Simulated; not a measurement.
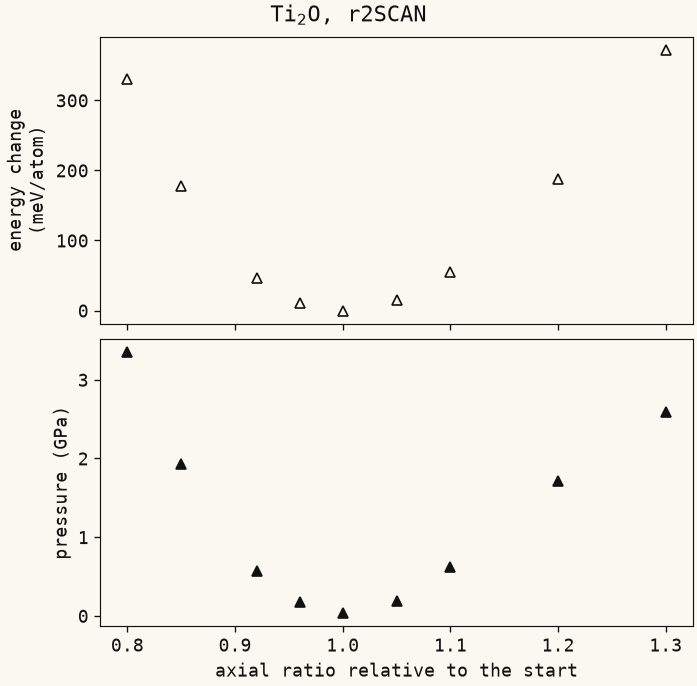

The figure shows the energy change and pressure against relative axial ratio for Ti₂O, space group P-3m1 (No. 164).

Cell as given: a = 2.969 Å, b = 2.969 Å, c = 4.889 Å, α = 90.00°, β = 90.00°, γ = 120.00°; 3 atoms.

Calculation: deformation of a crystal at fixed volume, lengths along the axis scaled against those across it, fractional coordinates fixed, by plane-wave density functional theory with PAW datasets, free energies less that of the undisturbed cell, pressure positive in compression; scalar-relativistic. Level: r2SCAN+U, no spin polarisation.

- wave cutoff: 500 eV
- k mesh: 24×24×12
- occupations: Gaussian
- smearing width: 0.15 eV
- k shift: (0, 0, 0) (mesh steps)
- start: relaxed
- path: axial
- axis direction: (0, 0, 1) (Cartesian unit vector)

Give the values behind the plot as a table.

| axial ratio relative to the start | energy change (meV/atom) | pressure (GPa) |
| --- | --- | --- |
| 0.80 | 330 | 3.347 |
| 0.85 | 178 | 1.923 |
| 0.92 | 47 | 0.575 |
| 0.96 | 11 | 0.170 |
| 1.00 | 0 | 0.037 |
| 1.05 | 15 | 0.191 |
| 1.10 | 55 | 0.616 |
| 1.20 | 188 | 1.716 |
| 1.30 | 372 | 2.594 |

Note: bands overlap; no spin polarisation, a magnetic state may lie lower; the atomic fractions, and in a volume scan the shape, are frozen while scaling, which makes layered, chain and framework solids too stiff.

Cost: 9 of the runs behind this (r2SCAN+U single point; inputs of 3 atoms) needed 41 to 51 s of wall time each (median 43 s), on one thread of Intel Xeon Platinum 8559C (Emerald Rapids). Launch command: `dft run input.yaml --threads 1 --pin off --max-ram 2560MiB --backend cpu --events-out ev --progress --plain --runs-dir out`. The hosts were shared, and the program was a development build.
